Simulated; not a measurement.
# In2Te3: geometry relaxation (part 1 of 2)

In2Te3 (Imm2, 5 atoms in the cell), computed with DFT, PBEsol, plane waves, PAW, no spin polarisation.

The structure derives from a Materials Project entry. The geometry comes from this level: PBE.

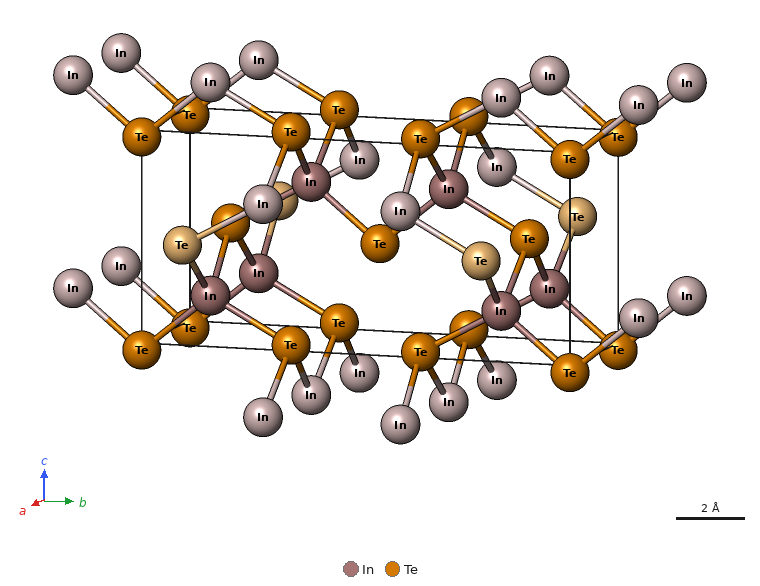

Fig. 1: The structure as given in the input (ball-and-stick view of the cell 2 times as large as that of the calculation, set on its symmetry axes, seen slightly off an axis; neighbours outside the cell are drawn fainter). An atom can appear more than once, as a periodic image.

## The input
```yaml
crystal:
  lattice:
    - [-2.2314042555, 6.7012297815, 3.1983417462]
    - [2.2314042555, -6.7012297815, 3.1983417462]
    - [2.2314042555, 6.7012297815, -3.1983417462]
  atoms:
    - { symbol: In, position: [0.3999643901, 0.239507736, 0.160456654] }
    - { symbol: In, position: [0.079051082, 0.239507736, 0.839543346] }
    - { symbol: Te, position: [0.6782157042, 0.0270499315, 0.6511657727] }
    - { symbol: Te, position: [0.967043165, 0.967043165, 0.0] }
    - { symbol: Te, position: [0.3758841587, 0.0270499315, 0.3488342273] }
kpoints:
  mp_grid: { grid: [6, 6, 6] }
hamiltonian:
  xc: pbesol
scf:
  occupations: { method: fermi_dirac, width: 0.02 }
relax:
  f_tol: 0.005
  cell: {}
output:
  write_density: true
  write_potential: true
  elf: true
  volumetric_format: npy
```

Run on 4 threads of Arm Neoverse V1, 24 GiB of memory available, shared host.

Command:
```bash
dft run input.yaml --threads 4 --pin off --max-ram 5529MiB --backend cpu --events-out ev --progress --plain --runs-dir out
```

## The program's output
```
basis.fft_grid_basis auto: the FFT boxes are laid along the combinations [[1, 1, 0], [0, 1, 0], [0, 1, 1]] of the cell's own vectors, 6.397, 7.753 and 4.463 Å long. The dense box has 45×54×30 points. Along the cell's own vectors, as sized, it would have 54×54×54, 2.16 times as many. Of the 4 symmetry operations that the crystal satisfies within crystal.symmetry.tolerance (time reversal apart; of a slab, those that keep its plane) the dense box along the cell's own vectors carries 4, and the one as laid loses 3 of those. basis.fft_grid_basis: typed keeps the cell's own vectors: state it where this run's energies or levels are differenced outside the engine with another run's, or held beside a run that keeps those vectors. Those combinations have planes normal to reciprocal vector 3, as the cell's own vectors have. Each planar average written beside output.write_density, output.write_potential has a row for each plane of the box: 30. The volumetric files lie along those combinations, not along the cell's own vectors: a cube or XSF file states them, and fields.json those of NumPy files.
Engine: dft, aarch64-unknown-linux-gnu
Pseudopotentials: kind: paw
Pseudopotential: In, paw, valence charge 13, recommended cutoff 420 eV (normal), In.paw
Pseudopotential: Te, paw, valence charge 16, recommended cutoff 420 eV (normal), Te.paw
Functional definition: PBEsol
  exchange = pbesol_x
  correlation = pbesol_c
Crystal: 5 atoms, lattice volume = 191.301 Å³
Basis set: ecut = 420 eV, 3735 PW (Γ), FFT grids on a1+a2, a2, a2+a3, exchange–correlation on 90×108×60 points (8 copies of the dense FFT grid, shifted against one another)
Bands: 45, of which v1, the nominal top of the filled ones, is band 37 counted from 1 (36 counted from 0)
Symmetry: 4 space group operations
Space group: Imm2 (ITA 44), of the structure as read, at distance tolerance 5.8e-5 Å
k-points: 46 of 216 (time reversal used)
Non-local potential: In, projectors of the file, l = 0: 2, l = 1: 2, l = 2: 2, l = 3: 2
Non-local potential: Te, projectors of the file, l = 0: 2, l = 1: 2, l = 2: 2, l = 3: 2
PAW form: soft (Blöchl's): semilocal exchange-correlation on the pseudo side does not see the compensation charge
PAW frozen core: In, regenerated for the run's functional, and the local potential with it (the file was generated under x = pbe(κ = 0.804, μ = 0.2195149727645171), c = pbe(β = 0.06672455060314922))
PAW frozen core: Te, regenerated for the run's functional, and the local potential with it (the file was generated under x = pbe(κ = 0.804, μ = 0.2195149727645171), c = pbe(β = 0.06672455060314922))
PAW one-centre angular grid: In, 590 points (default); XC on 64 Gauss nodes
PAW one-centre angular grid: Te, 590 points (default); XC on 64 Gauss nodes
Initial density: superposition of atomic densities (neutral atoms: chi_scale 0, normalization atom), corrected by the library's trained network
Initial wavefunctions: pseudopotential atomic-orbital guess
Functional: x = pbesol(κ = 0.804, μ = 0.12345679012345678), c = pbesol(β = 0.046)
SCF iter   1: F=—  HF=-31756.535779 eV  |F-HF|=—  |Δ(HF+E_count)|=         —  Δρ=2.38e-3  dr2=1.81e-2  ethr=1.77e-3  ⟨swp⟩=7.5  Hψ=8453  notcnv=0  defer=2
preconditioner: auto → Resta (q_TF=auto, 2.329 Å⁻¹)  ε∞=3.0  [insulator: Δε(μ)=0.101 eV  Ē_g=12.575 eV  σ=0.020 eV  W_gap=0.84  n_scr=38 (ndim 8)  ℏωp=17.8 eV  f_vac=0.091  D(μ)=0.10/eV (n_scr^D=0)  ε∞_Penn≈3.0]
SCF iter   2: F=—  HF=-31756.525697 eV  |F-HF|=—  |Δ(HF+E_count)|=   1.01e-2  Δρ=1.33e-3  dr2=3.61e-3  ethr=2.44e-5  ⟨swp⟩=2.9  Hψ=3844  notcnv=0  defer=123
SCF iter   3: F=—  HF=-31756.525315 eV  |F-HF|=—  |Δ(HF+E_count)|=   3.82e-4  Δρ=4.06e-4  dr2=3.45e-4  ethr=4.88e-6  ⟨swp⟩=2.0  Hψ=3434  notcnv=0  defer=123
SCF iter   4: F=—  HF=-31756.525278 eV  |F-HF|=—  |Δ(HF+E_count)|=   3.75e-5  Δρ=1.65e-4  dr2=7.83e-5  ethr=4.66e-7  ⟨swp⟩=2.0  Hψ=3182  notcnv=0  defer=123
SCF iter   5: F=—  HF=-31756.525312 eV  |F-HF|=—  |Δ(HF+E_count)|=   3.48e-5  Δρ=5.88e-5  dr2=6.20e-6  ethr=1.06e-7  ⟨swp⟩=2.0  Hψ=2960  notcnv=0  defer=123
SCF iter   6: F=—  HF=-31756.525313 eV  |F-HF|=—  |Δ(HF+E_count)|=   8.32e-7  Δρ=1.88e-5  dr2=7.60e-7  ethr=8.38e-9  ⟨swp⟩=2.0  Hψ=3650  notcnv=0  defer=123
SCF iter   7: F=-31756.525313 eV  HF=-31756.525313 eV  |F-HF|=2.26e-8  |Δ(HF+E_count)|=   1.01e-7  Δρ=4.80e-6  dr2=5.70e-8  ethr=1.35e-10  ⟨swp⟩=7.6  Hψ=14082  notcnv=0
SCF 1 converged in 7 iterations: F = -31756.525313 eV  dr2 = 5.70e-8
  greatest PAW one-centre occupation: 0.998 electrons in one spin orbital (limit 2), on the Te atom at site 3 (counted from 0), in its partial waves of l = 2
relax step   1: F+E_penalty+E_count = -31756.52531345 eV  Δ(F+E_penalty+E_count) = +0.000e0 eV  max|allowed force component| = 1.492e-1 eV/Å  Δτ_max = 0.0000 Å  P = -1.894 GPa  Ω = 191.301 Å³  (7 SCF iters, dr2 threshold 1.00e-7 eV, accepted)
Crystal: 5 atoms, lattice volume = 172.030 Å³
Basis set: ecut = 420 eV, 3381 PW (Γ), FFT grids on a1+a2, a2, a2+a3, exchange–correlation on 90×108×60 points (8 copies of the dense FFT grid, shifted against one another)
Initial density: handed on by an earlier stage of this run
Initial wavefunctions: those handed on with the density
iter 1 solved again at ethr=3.88e-5 eV; its pass at ethr=3.10e-3 eV (dr2=2.87e-2 eV) is discarded
SCF iter   1: F=—  HF=-31756.614934 eV  |F-HF|=—  |Δ(HF+E_count)|=         —  Δρ=4.12e-3  dr2=2.83e-2  ethr=3.88e-5  ⟨swp⟩=3.2  Hψ=11415  notcnv=0
preconditioner: auto → Resta (q_TF=auto, 2.370 Å⁻¹)  ε∞=3.1  [insulator: Δε(μ)=0.121 eV  Ē_g=12.870 eV  σ=0.020 eV  W_gap=0.89  n_scr=38 (ndim 8)  ℏωp=18.8 eV  f_vac=0.037  D(μ)=0.07/eV (n_scr^D=0)  ε∞_Penn≈3.1]
SCF iter   2: F=—  HF=-31756.608457 eV  |F-HF|=—  |Δ(HF+E_count)|=   6.48e-3  Δρ=1.92e-3  dr2=4.58e-3  ethr=3.83e-5  ⟨swp⟩=3.0  Hψ=4308  notcnv=0
SCF iter   3: F=—  HF=-31756.608116 eV  |F-HF|=—  |Δ(HF+E_count)|=   3.41e-4  Δρ=5.90e-4  dr2=5.68e-4  ethr=6.19e-6  ⟨swp⟩=2.2  Hψ=3778  notcnv=0
SCF iter   4: F=—  HF=-31756.608219 eV  |F-HF|=—  |Δ(HF+E_count)|=   1.03e-4  Δρ=9.95e-5  dr2=2.29e-5  ethr=7.68e-7  ⟨swp⟩=2.6  Hψ=2745  notcnv=0
SCF iter   5: F=—  HF=-31756.608211 eV  |F-HF|=—  |Δ(HF+E_count)|=   8.29e-6  Δρ=3.57e-5  dr2=3.02e-6  ethr=3.10e-8  ⟨swp⟩=2.0  Hψ=3083  notcnv=0
SCF iter   6: F=-31756.608213 eV  HF=-31756.608212 eV  |F-HF|=1.26e-7  |Δ(HF+E_count)|=   1.59e-6  Δρ=8.32e-6  dr2=1.30e-7  ethr=6.76e-10  ⟨swp⟩=10.1  Hψ=14799  notcnv=0
SCF 2 converged in 6 iterations: F = -31756.608213 eV  dr2 = 1.30e-7
  Residual-converged pass: ⟨swp⟩=1.0  Hψ=2255  notcnv=0  max |occ|·‖R‖ = 7.1e-9 eV (tolerance 1.0e-8 eV)  dr2=1.30e-7  dr2_onsite=1.26e-8  max |Δocc| = 4.6e-11
relax step   2: F+E_penalty+E_count = -31756.60821251 eV  Δ(F+E_penalty+E_count) = -8.290e-2 eV  max|allowed force component| = 1.094e-1 eV/Å  Δτ_max = 0.1001 Å  P = +0.774 GPa  Ω = 172.030 Å³  energy of the carried Pulay correction = +3.387e-3 eV  (6 SCF iters, dr2 threshold 5.00e-7 eV, accepted)
Crystal: 5 atoms, lattice volume = 176.077 Å³
Basis set: ecut = 420 eV, 3421 PW (Γ), FFT grids on a1+a2, a2, a2+a3, exchange–correlation on 90×108×60 points (8 copies of the dense FFT grid, shifted against one another)
iter 1 solved again at ethr=1.43e-6 eV; its pass at ethr=3.10e-3 eV (dr2=1.05e-3 eV) is discarded
SCF iter   1: F=—  HF=-31756.615647 eV  |F-HF|=—  |Δ(HF+E_count)|=         —  Δρ=7.00e-4  dr2=1.00e-3  ethr=1.43e-6  ⟨swp⟩=2.9  Hψ=11044  notcnv=0
preconditioner: auto → Resta (q_TF=auto, 2.361 Å⁻¹)  ε∞=3.1  [insulator: Δε(μ)=0.102 eV  Ē_g=12.769 eV  σ=0.020 eV  W_gap=0.84  n_scr=38 (ndim 8)  ℏωp=18.6 eV  f_vac=0.055  D(μ)=0.10/eV (n_scr^D=0)  ε∞_Penn≈3.1]
SCF iter   2: F=—  HF=-31756.615473 eV  |F-HF|=—  |Δ(HF+E_count)|=   1.75e-4  Δρ=3.45e-4  dr2=2.04e-4  ethr=1.35e-6  ⟨swp⟩=3.0  Hψ=3775  notcnv=0
SCF iter   3: F=—  HF=-31756.615450 eV  |F-HF|=—  |Δ(HF+E_count)|=   2.24e-5  Δρ=1.01e-4  dr2=2.53e-5  ethr=2.75e-7  ⟨swp⟩=1.0  Hψ=2071  notcnv=0
SCF iter   4: F=—  HF=-31756.615457 eV  |F-HF|=—  |Δ(HF+E_count)|=   7.23e-6  Δρ=2.17e-5  dr2=1.11e-6  ethr=3.42e-8  ⟨swp⟩=2.0  Hψ=2617  notcnv=0
SCF iter   5: F=-31756.615458 eV  HF=-31756.615458 eV  |F-HF|=1.28e-8  |Δ(HF+E_count)|=   9.64e-7  Δρ=7.33e-6  dr2=1.83e-7  ethr=6.76e-10  ⟨swp⟩=10.0  Hψ=14022  notcnv=0
SCF 3 converged in 5 iterations: F = -31756.615458 eV  dr2 = 1.83e-7
relax step   3: F+E_penalty+E_count = -31756.61545844 eV  Δ(F+E_penalty+E_count) = -7.246e-3 eV  max|allowed force component| = 8.680e-3 eV/Å  Δτ_max = 0.0111 Å  P = -0.106 GPa  Ω = 176.077 Å³  energy of the carried Pulay correction = +2.625e-3 eV  (5 SCF iters, dr2 threshold 5.00e-7 eV, accepted)
Crystal: 5 atoms, lattice volume = 175.327 Å³
iter 1 solved again at ethr=1.49e-7 eV; its pass at ethr=3.10e-3 eV (dr2=1.10e-4 eV) is discarded
SCF iter   1: F=—  HF=-31756.616105 eV  |F-HF|=—  |Δ(HF+E_count)|=         —  Δρ=2.72e-4  dr2=9.43e-5  ethr=1.49e-7  ⟨swp⟩=3.0  Hψ=10831  notcnv=0
preconditioner: auto → Resta (q_TF=auto, 2.363 Å⁻¹)  ε∞=3.1  [insulator: Δε(μ)=0.099 eV  Ē_g=12.781 eV  σ=0.020 eV  W_gap=0.82  n_scr=38 (ndim 8)  ℏωp=18.6 eV  f_vac=0.051  D(μ)=0.11/eV (n_scr^D=0)  ε∞_Penn≈3.1]
SCF iter   2: F=—  HF=-31756.616087 eV  |F-HF|=—  |Δ(HF+E_count)|=   1.86e-5  Δρ=1.34e-4  dr2=1.71e-5  ethr=1.27e-7  ⟨swp⟩=3.0  Hψ=3864  notcnv=0
SCF iter   3: F=—  HF=-31756.616063 eV  |F-HF|=—  |Δ(HF+E_count)|=   2.39e-5  Δρ=3.41e-5  dr2=1.45e-6  ethr=2.32e-8  ⟨swp⟩=2.0  Hψ=3408  notcnv=0
SCF iter   4: F=-31756.616063 eV  HF=-31756.616063 eV  |F-HF|=2.79e-8  |Δ(HF+E_count)|=   2.67e-7  Δρ=5.36e-6  dr2=6.62e-8  ethr=9.44e-11  ⟨swp⟩=7.8  Hψ=14307  notcnv=0
SCF 4 converged in 4 iterations: F = -31756.616063 eV  dr2 = 6.62e-8
relax step   4: F+E_penalty+E_count = -31756.61606302 eV  Δ(F+E_penalty+E_count) = -6.046e-4 eV  max|allowed force component| = 5.041e-3 eV/Å  Δτ_max = 0.0098 Å  P = -0.017 GPa  Ω = 175.327 Å³  energy of the carried Pulay correction = +2.764e-3 eV  (4 SCF iters, dr2 threshold 6.98e-8 eV, accepted)
Crystal: 5 atoms, lattice volume = 175.258 Å³
iter 1 solved again at ethr=8.55e-8 eV; its pass at ethr=3.10e-3 eV (dr2=6.33e-5 eV) is discarded
SCF iter   1: F=—  HF=-31756.616155 eV  |F-HF|=—  |Δ(HF+E_count)|=         —  Δρ=1.65e-4  dr2=3.06e-5  ethr=8.55e-8  ⟨swp⟩=3.0  Hψ=10628  notcnv=0
preconditioner: auto → Resta (q_TF=auto, 2.363 Å⁻¹)  ε∞=3.1  [insulator: Δε(μ)=0.107 eV  Ē_g=12.781 eV  σ=0.020 eV  W_gap=0.85  n_scr=38 (ndim 8)  ℏωp=18.6 eV  f_vac=0.051  D(μ)=0.10/eV (n_scr^D=0)  ε∞_Penn≈3.1]
SCF iter   2: F=—  HF=-31756.616153 eV  |F-HF|=—  |Δ(HF+E_count)|=   2.49e-6  Δρ=8.80e-5  dr2=9.89e-6  ethr=4.14e-8  ⟨swp⟩=1.0  Hψ=2070  notcnv=0
SCF iter   3: F=—  HF=-31756.616127 eV  |F-HF|=—  |Δ(HF+E_count)|=   2.55e-5  Δρ=8.76e-6  dr2=1.95e-7  ethr=1.34e-8  ⟨swp⟩=2.0  Hψ=2413  notcnv=0
SCF iter   4: F=—  HF=-31756.616127 eV  |F-HF|=—  |Δ(HF+E_count)|=   8.59e-8  Δρ=3.59e-6  dr2=2.23e-8  ethr=2.64e-10  ⟨swp⟩=2.2  Hψ=3092  notcnv=0
SCF iter   5: F=-31756.616127 eV  HF=-31756.616127 eV  |F-HF|=4.18e-10  |Δ(HF+E_count)|=   1.39e-8  Δρ=1.05e-6  dr2=2.78e-9  ethr=1.34e-11  ⟨swp⟩=8.1  Hψ=12232  notcnv=0
SCF 5 converged in 5 iterations: F = -31756.616127 eV  dr2 = 2.78e-9
relax step   5: F+E_penalty+E_count = -31756.61612714 eV  Δ(F+E_penalty+E_count) = -6.412e-5 eV  max|allowed force component| = 1.448e-2 eV/Å  Δτ_max = 0.0032 Å  P = +0.003 GPa  Ω = 175.258 Å³  energy of the carried Pulay correction = +2.777e-3 eV  (5 SCF iters, dr2 threshold 9.91e-9 eV, accepted)
Crystal: 5 atoms, lattice volume = 175.224 Å³
iter 1 solved again at ethr=2.73e-8 eV; its pass at ethr=3.10e-3 eV (dr2=2.02e-5 eV) is discarded
SCF iter   1: F=—  HF=-31756.616203 eV  |F-HF|=—  |Δ(HF+E_count)|=         —  Δρ=1.40e-4  dr2=2.14e-5  ethr=2.73e-8  ⟨swp⟩=3.0  Hψ=10107  notcnv=0
preconditioner: auto → Resta (q_TF=auto, 2.363 Å⁻¹)  ε∞=3.1  [insulator: Δε(μ)=0.105 eV  Ē_g=12.781 eV  σ=0.020 eV  W_gap=0.84  n_scr=38 (ndim 8)  ℏωp=18.6 eV  f_vac=0.051  D(μ)=0.10/eV (n_scr^D=0)  ε∞_Penn≈3.1]
SCF iter   2: F=—  HF=-31756.616200 eV  |F-HF|=—  |Δ(HF+E_count)|=   2.61e-6  Δρ=6.10e-5  dr2=3.50e-6  ethr=2.73e-8  ⟨swp⟩=2.2  Hψ=3315  notcnv=0
SCF iter   3: F=—  HF=-31756.616169 eV  |F-HF|=—  |Δ(HF+E_count)|=   3.15e-5  Δρ=1.71e-5  dr2=3.96e-7  ethr=4.73e-9  ⟨swp⟩=2.1  Hψ=3091  notcnv=0
SCF iter   4: F=-31756.616169 eV  HF=-31756.616169 eV  |F-HF|=3.16e-9  |Δ(HF+E_count)|=   2.58e-9  Δρ=2.24e-6  dr2=9.71e-9  ethr=1.77e-11  ⟨swp⟩=7.6  Hψ=13829  notcnv=0
SCF 6 converged in 4 iterations: F = -31756.616169 eV  dr2 = 9.71e-9
relax step   6: F+E_penalty+E_count = -31756.61616895 eV  Δ(F+E_penalty+E_count) = -4.180e-5 eV  max|allowed force component| = 3.967e-3 eV/Å  Δτ_max = 0.0031 Å  P = +0.003 GPa  Ω = 175.224 Å³  energy of the carried Pulay correction = +2.783e-3 eV  (4 SCF iters, dr2 threshold 1.31e-8 eV, accepted)
Initial wavefunctions: pseudopotential atomic-orbital guess (no wavefunctions were taken with the density)
iter 1 solved again at ethr=6.04e-7 eV; its pass at ethr=3.10e-3 eV (dr2=4.47e-4 eV) is discarded
SCF iter   1: F=—  HF=-31756.613592 eV  |F-HF|=—  |Δ(HF+E_count)|=         —  Δρ=1.03e-4  dr2=3.11e-6  ethr=6.04e-7  ⟨swp⟩=3.1  Hψ=14236  notcnv=0
preconditioner: auto → Resta (q_TF=auto, 2.363 Å⁻¹)  ε∞=3.1  [insulator: Δε(μ)=0.104 eV  Ē_g=12.781 eV  σ=0.020 eV  W_gap=0.84  n_scr=38 (ndim 8)  ℏωp=18.6 eV  f_vac=0.051  D(μ)=0.10/eV (n_scr^D=0)  ε∞_Penn≈3.1]
SCF iter   2: F=—  HF=-31756.613567 eV  |F-HF|=—  |Δ(HF+E_count)|=   2.52e-5  Δρ=4.95e-5  dr2=7.17e-7  ethr=4.20e-9  ⟨swp⟩=2.5  Hψ=3467  notcnv=0
SCF iter   3: F=—  HF=-31756.613567 eV  |F-HF|=—  |Δ(HF+E_count)|=   5.77e-7  Δρ=1.02e-5  dr2=4.24e-8  ethr=9.69e-10  ⟨swp⟩=2.7  Hψ=3909  notcnv=0
SCF iter   4: F=—  HF=-31756.613567 eV  |F-HF|=—  |Δ(HF+E_count)|=   2.36e-8  Δρ=5.91e-7  dr2=5.88e-10  ethr=5.73e-11  ⟨swp⟩=2.0  Hψ=2562  notcnv=0
SCF iter   5: F=—  HF=-31756.613567 eV  |F-HF|=—  |Δ(HF+E_count)|=  2.91e-11  Δρ=1.87e-7  dr2=6.06e-11  ethr=1.00e-12  ⟨swp⟩=7.5  Hψ=10846  notcnv=0
SCF iter   6: F=-31756.613567 eV  HF=-31756.613567 eV  |F-HF|=1.09e-11  |Δ(HF+E_count)|=  1.46e-11  Δρ=5.24e-8  dr2=6.92e-12  ethr=1.00e-12  ⟨swp⟩=6.1  Hψ=8817  notcnv=0
SCF 7 converged in 6 iterations: F = -31756.613567 eV  dr2 = 6.92e-12
relax step   7: F+E_penalty+E_count = -31756.61356730 eV  Δ(F+E_penalty+E_count) = +2.602e-3 eV  max|allowed force component| = 3.938e-3 eV/Å  Δτ_max = 0.0000 Å  P = -0.003 GPa  Ω = 175.224 Å³  stress off target by 5.55e-3 GPa  SCF on the basis re-selected at this cell (its energy is not comparable with the rows above)  (6 SCF iters)
```

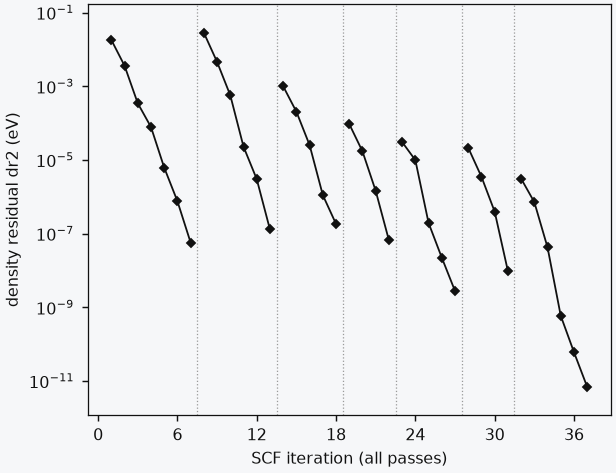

Fig. 2: Convergence of the self-consistent field: density residual dr2 against the SCF iteration. The dotted lines part the SCF passes of the relaxation: geometry steps, rejected trials and re-solves on a re-selected basis. The 7 passes take 4 to 7 iterations each, 37 in all.

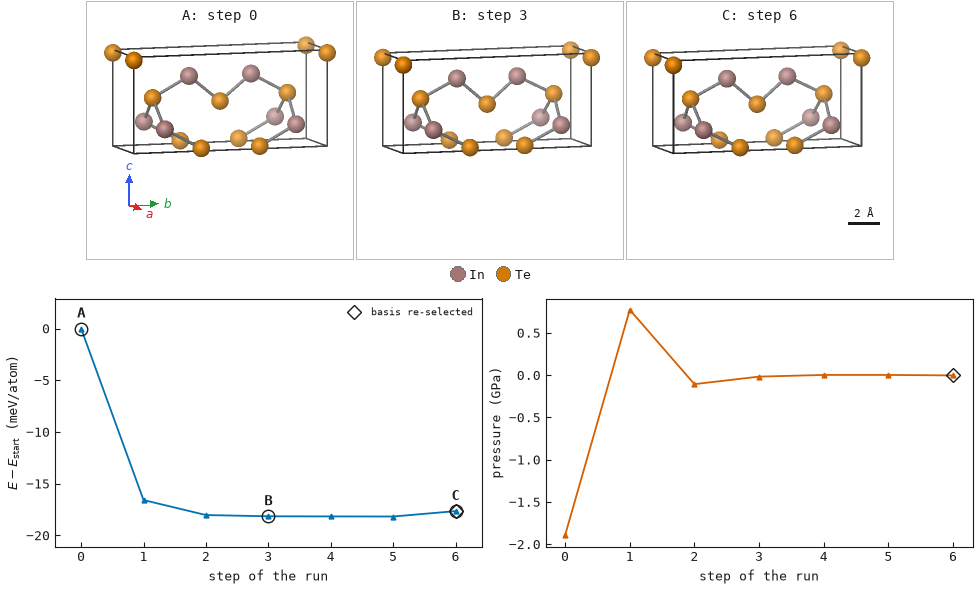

Fig. 3: Frames of the relaxation (ball-and-stick view of the cell 2 times as large as that of the calculation, set on its symmetry axes, seen slightly off an axis) above the curves, on which the letters mark them (the first geometry is step 0 here and step 1 in the log).

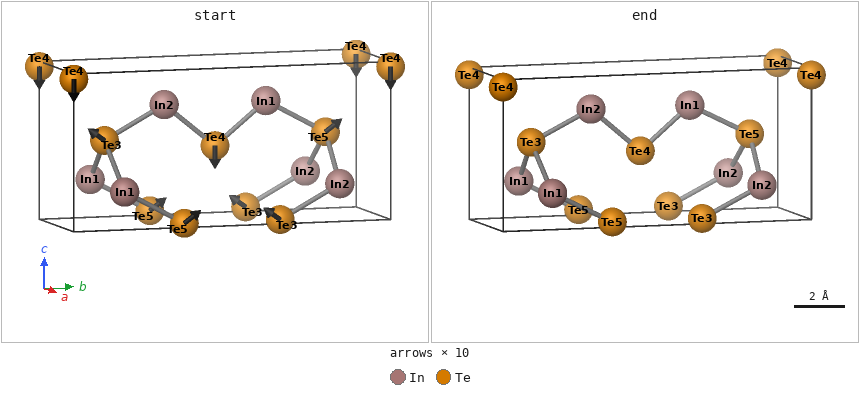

Fig. 4: Before (left) and after (right) the relaxation, at one scale (ball-and-stick view of the cell 2 times as large as that of the calculation, set on its symmetry axes, seen slightly off an axis). The black arrows give the displacements (without the part carried along by the change of the cell), magnified 10 times. The energy falls by 18.2 meV per atom in 5 geometry steps. The largest force component goes from 0.15 to 0.0039 eV/Å. Pressure: −1.89 GPa at the start and 0.00 GPa at the end. The atom that moves furthest relative to the cell is Te4 (0.097 Å). By element the largest moves are Te 0.097 Å, In 0.004 Å. The drawn cell changes as follows: a 4.463 → 4.366 Å (−2.2 %), b 13.402 → 13.045 Å (−2.7 %), c 6.397 → 6.153 Å (−3.8 %); the volume changes by −8.4 %. Distances before and after: In1–Te5 2.867 → 2.823 Å, In1–Te3 2.894 → 2.851 Å, In1–Te4 2.768 → 2.740 Å. Among the angles that change: In1–Te4–In2 102.0° → 99.5°, In1–Te5–In2 105.3° → 102.9°. The space group stays Imm2 (No. 44). A last SCF at the same geometry on a re-selected plane-wave basis shifts the energy by +0.5 meV per atom. (Atoms are counted from 1 in the order of the input.)

Timing: the PBEsol relaxation behind this (5 atoms in its input) took 56 s of wall time on 4 threads of Arm Neoverse V1. The machine was shared, and the program was a development build.
